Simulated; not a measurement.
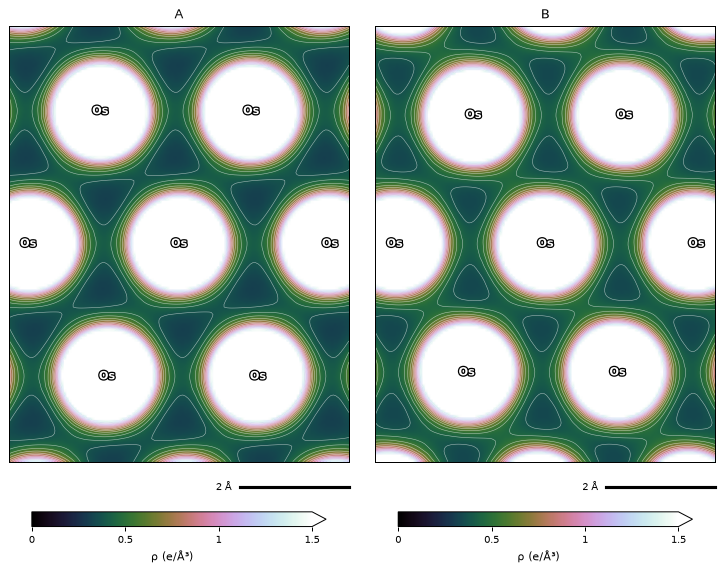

Os. The valence pseudo-density of two cells that differ in size and shape, on the (001) plane of each (indices in the axes of the calculation cell), at one length scale and on one colour scale: A has 15.4 Å³ an atom and B 14.7.

Space group I4/mmm; computed without spin polarisation.

Computed with an electronic-structure code, DFT r2SCAN, scalar-relativistic, plane waves, PAW.

The density is the valence pseudo-density of a PAW calculation; it isn't the true density close to the nuclei.

The larger cell:

```
Os
1.0
     0.00000    2.00335    1.91582
     2.00335    0.00000    1.91582
     2.00335    2.00335    0.00000
Os
1
Direct
  0.00000 0.00000 0.00000
```

The smaller cell: a = 2.772 Å, b = 2.772 Å, c = 2.709 Å, α = 60.74°, β = 60.74°, γ = 58.51°.

Q: What does the compression do to the bonding and the properties?

A: From the larger cell to the smaller, the shortest Os–Os contact goes from 2.77 to 2.71 Å, and the density at its midpoint from 0.41 to 0.46 e/Å³; the pressure goes from −30 to −16 GPa.

Time and hardware: of two timed runs behind this (r2SCAN single point), the shorter needed 20 s of wall time and the longer 21 s, on one thread of Arm Neoverse V1. The hosts were shared with other jobs. The program was a development build.
